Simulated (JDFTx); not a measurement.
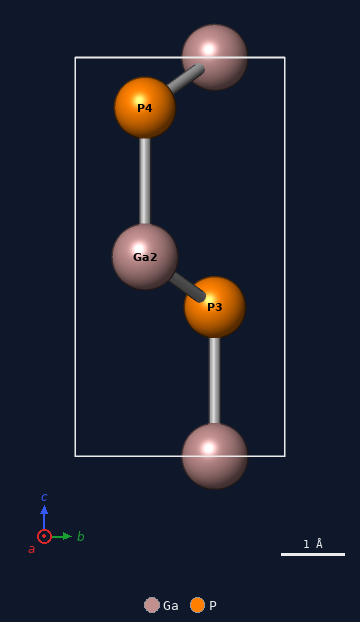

Fig. 1: The structure (ball-and-stick view of the cell of the calculation, along the a axis; atoms are numbered from 1 in the order of the input). Near neighbours in the crystal (not all of them lie inside the picture): Ga has 4 P at 2.36 to 2.37 Å; P has 4 Ga at 2.36 to 2.37 Å.

Run report: GaP, band-structure run

GaP (P6₃mc, 4 atoms in the cell), computed with Kohn-Sham DFT of a periodic cell, PBE, PseudoDojo-SR-PBE-0.5-standard, no spin polarisation (JDFTx 1.7.0 (patched build)).

The structure derives from a Materials Project entry.

## Output
```
*************** JDFTx 1.7.0 (patched build) ***************

Input parsed successfully to the following command list (including defaults):
[... the input with its defaults ...]

---------- Initializing the Grid ----------
R =
[       7.2598      -3.6299            0  ]
[            0      6.28717            0  ]
[            0            0      11.9675  ]
unit cell volume = 546.24
G =
[   0.865477   0.499683         -0  ]
[          0   0.999366          0  ]
[          0         -0    0.52502  ]
Minimum fftbox size, Smin = [  60  60  100  ]
Chosen fftbox size, S = [  60  60  100  ]

---------- Initializing tighter grid for wavefunction operations ----------
R =
[       7.2598      -3.6299            0  ]
[            0      6.28717            0  ]
[            0            0      11.9675  ]
unit cell volume = 546.24
G =
[   0.865477   0.499683         -0  ]
[          0   0.999366          0  ]
[          0         -0    0.52502  ]
Minimum fftbox size, Smin = [  44  44  72  ]
Chosen fftbox size, S = [  48  48  72  ]

---------- Exchange Correlation functional ----------
Initalized PBE GGA exchange.
Initalized PBE GGA correlation.

---------- Setting up pseudopotentials ----------
Width of ionic core gaussian charges (only for fluid interactions / plotting) set to 0

Reading pseudopotential file 'pseudo/Ga.upf':
  'Ga' pseudopotential, 'PBE' functional
  Generated using ONCVPSP code by D. R. Hamann
  13 valence electrons, 3 orbitals, 6 projectors, 1001 radial grid points, with lMax = 2
    3D    l: 2   occupation: 10.0   eigenvalue: -0.703915
    4S    l: 0   occupation:  2.0   eigenvalue: -0.328859
    4P    l: 1   occupation:  1.0   eigenvalue: -0.094784
  Core radius for overlap checks: 1.84 bohrs.

Reading pseudopotential file 'pseudo/P.upf':
  'P' pseudopotential, 'PBE' functional
  Generated using ONCVPSP code by D. R. Hamann
  5 valence electrons, 2 orbitals, 6 projectors, 1001 radial grid points, with lMax = 2
    3S    l: 0   occupation:  2.0   eigenvalue: -0.513364
    3P    l: 1   occupation:  3.0   eigenvalue: -0.202372
  Core radius for overlap checks: 1.66 bohrs.

Initialized 2 species with 4 total atoms.

Folded 50 k-points by 1x1x1 to 50 k-points.

---------- Setting up k-points, bands, fillings ----------
No reducable k-points.
Computing the number of bands and number of electrons
Calculating initial fillings.
nElectrons:  36.000000   nBands: 25   nStates: 50

----- Setting up reduced wavefunction bases (one per k-point) -----
average nbasis = 6600.520 , ideal nbasis = 6600.354

---------- Setting up ewald sum ----------
Optimum gaussian width for ewald sums = 2.588379 bohr.
Real space sum over 1089 unit cells with max indices [  5  5  4  ]
Reciprocal space sum over 2873 terms with max indices [  6  6  8  ]

---------- Allocating electronic variables ----------
Reading n from file 'run.n' ... done
Initializing wave functions:  linear combination of atomic orbitals

----------- Band structure minimization -------------
Minimization will be done independently for each quantum number.

---- Minimization of quantum number:     0  [ +0.0000000 +0.0000000 +0.0000000 ]  0.040000000 ----
BandDavidson: Iter:   0  Eband: +0.074974902850290
BandDavidson: Iter:   1  Eband: +0.061007134857040  dEband: -1.396777e-02
BandDavidson: Iter:   2  Eband: +0.058680755664639  dEband: -2.326379e-03
BandDavidson: Iter:   3  Eband: +0.058259550578502  dEband: -4.212051e-04
[... 761 lines of inner loops ...]
BandDavidson: Iter:  10  Eband: +0.054924920289131  dEband: -1.206748e-06
BandDavidson: Iter:  11  Eband: +0.054924379146296  dEband: -5.411428e-07
BandDavidson: Converged (dEband<1.000000e-06)
	FillingsUpdate:  mu: +0.309232792  nElectrons: 36.000000

Dumping 'bands.eigStats' ...
	eMin: -0.259742 at state 6 ( [ +0.500000 +0.000000 +0.000000 ] spin 0 )
	HOMO: +0.283503 at state 0 ( [ +0.000000 +0.000000 +0.000000 ] spin 0 )
	mu  : +0.309233
	LUMO: +0.333678 at state 17 ( [ +0.000000 +0.000000 +0.000000 ] spin 0 )
	eMax: +0.622674 at state 43 ( [ +0.500000 +0.000000 +0.166667 ] spin 0 )
	HOMO-LUMO gap: +0.050175
	Optical gap  : +0.050175 at state 17 ( [ +0.000000 +0.000000 +0.000000 ] spin 0 )
Done!
```

The run was set up as follows.

## Input file
```
lattice \
    7.2597965397    -3.6298982698     0.0000000000 \
    0.0000000000     6.2871682298     0.0000000000 \
    0.0000000000     0.0000000000    11.9675084254
coords-type Lattice
ion Ga     0.3333333333     0.6666666667     0.0000544900 1
ion Ga     0.6666666667     0.3333333333     0.5000544900 1
ion P      0.3333333333     0.6666666667     0.3739455100 1
ion P      0.6666666667     0.3333333333     0.8739455100 1

ion-species pseudo/Ga.upf
ion-species pseudo/P.upf
elec-cutoff 40 320
elec-ex-corr gga-PBE
elec-smearing Fermi 0.0018374661
elec-n-bands 25
electronic-minimize nIterations 30 energyDiffThreshold 1e-06
davidson-band-ratio 1.3
forces-output-coords Cartesian
include path.kpoints
symmetries none
fix-electron-density run.$VAR

dump-name bands.$VAR
dump End Ecomponents EigStats BandEigs Kpoints Forces
```

## File path.kpoints
```
kpoint +0.0000000000 +0.0000000000 +0.0000000000 0.020000000000
kpoint +0.0833333333 +0.0000000000 +0.0000000000 0.020000000000
kpoint +0.1666666667 +0.0000000000 +0.0000000000 0.020000000000
kpoint +0.2500000000 +0.0000000000 +0.0000000000 0.020000000000
kpoint +0.3333333333 +0.0000000000 +0.0000000000 0.020000000000
kpoint +0.4166666667 +0.0000000000 +0.0000000000 0.020000000000
kpoint +0.5000000000 +0.0000000000 +0.0000000000 0.020000000000
kpoint +0.4444444444 +0.1111111111 +0.0000000000 0.020000000000
kpoint +0.3888888889 +0.2222222222 +0.0000000000 0.020000000000
kpoint +0.3333333333 +0.3333333333 +0.0000000000 0.020000000000
kpoint +0.2916666667 +0.2916666667 +0.0000000000 0.020000000000
kpoint +0.2500000000 +0.2500000000 +0.0000000000 0.020000000000
kpoint +0.2083333333 +0.2083333333 +0.0000000000 0.020000000000
kpoint +0.1666666667 +0.1666666667 +0.0000000000 0.020000000000
kpoint +0.1250000000 +0.1250000000 +0.0000000000 0.020000000000
kpoint +0.0833333333 +0.0833333333 +0.0000000000 0.020000000000
kpoint +0.0416666667 +0.0416666667 +0.0000000000 0.020000000000
kpoint +0.0000000000 +0.0000000000 +0.0000000000 0.020000000000
kpoint +0.0000000000 +0.0000000000 +0.1666666667 0.020000000000
kpoint +0.0000000000 +0.0000000000 +0.3333333333 0.020000000000
kpoint +0.0000000000 +0.0000000000 +0.5000000000 0.020000000000
kpoint +0.0714285714 +0.0000000000 +0.5000000000 0.020000000000
kpoint +0.1428571429 +0.0000000000 +0.5000000000 0.020000000000
kpoint +0.2142857143 +0.0000000000 +0.5000000000 0.020000000000
kpoint +0.2857142857 +0.0000000000 +0.5000000000 0.020000000000
kpoint +0.3571428571 +0.0000000000 +0.5000000000 0.020000000000
kpoint +0.4285714286 +0.0000000000 +0.5000000000 0.020000000000
kpoint +0.5000000000 +0.0000000000 +0.5000000000 0.020000000000
kpoint +0.4583333333 +0.0833333333 +0.5000000000 0.020000000000
kpoint +0.4166666667 +0.1666666667 +0.5000000000 0.020000000000
kpoint +0.3750000000 +0.2500000000 +0.5000000000 0.020000000000
kpoint +0.3333333333 +0.3333333333 +0.5000000000 0.020000000000
kpoint +0.2962962963 +0.2962962963 +0.5000000000 0.020000000000
kpoint +0.2592592593 +0.2592592593 +0.5000000000 0.020000000000
kpoint +0.2222222222 +0.2222222222 +0.5000000000 0.020000000000
kpoint +0.1851851852 +0.1851851852 +0.5000000000 0.020000000000
kpoint +0.1481481481 +0.1481481481 +0.5000000000 0.020000000000
kpoint +0.1111111111 +0.1111111111 +0.5000000000 0.020000000000
kpoint +0.0740740741 +0.0740740741 +0.5000000000 0.020000000000
kpoint +0.0370370370 +0.0370370370 +0.5000000000 0.020000000000
kpoint +0.0000000000 +0.0000000000 +0.5000000000 0.020000000000
kpoint +0.5000000000 +0.0000000000 +0.5000000000 0.020000000000
kpoint +0.5000000000 +0.0000000000 +0.3333333333 0.020000000000
kpoint +0.5000000000 +0.0000000000 +0.1666666667 0.020000000000
kpoint +0.5000000000 +0.0000000000 +0.0000000000 0.020000000000
kpoint +0.3333333333 +0.3333333333 +0.0000000000 0.020000000000
kpoint +0.3333333333 +0.3333333333 +0.1250000000 0.020000000000
kpoint +0.3333333333 +0.3333333333 +0.2500000000 0.020000000000
kpoint +0.3333333333 +0.3333333333 +0.3750000000 0.020000000000
kpoint +0.3333333333 +0.3333333333 +0.5000000000 0.020000000000
```

Run as:
```bash
jdftx -c 1 -i bands.in -o bands.out
```

## Results in brief

| quantity | value |
| --- | --- |
| outcome | converged |
| space group (tolerance 0.01 Å) | P6₃mc (186) |
| electrons treated | 36 |
| gap on the band path | 1.37 eV |
| hardware | 1 thread of Intel Xeon (Sapphire Rapids), 16 GiB of memory available, shared host |
| wall time | 85 s |
| peak memory | 0.23 GiB |
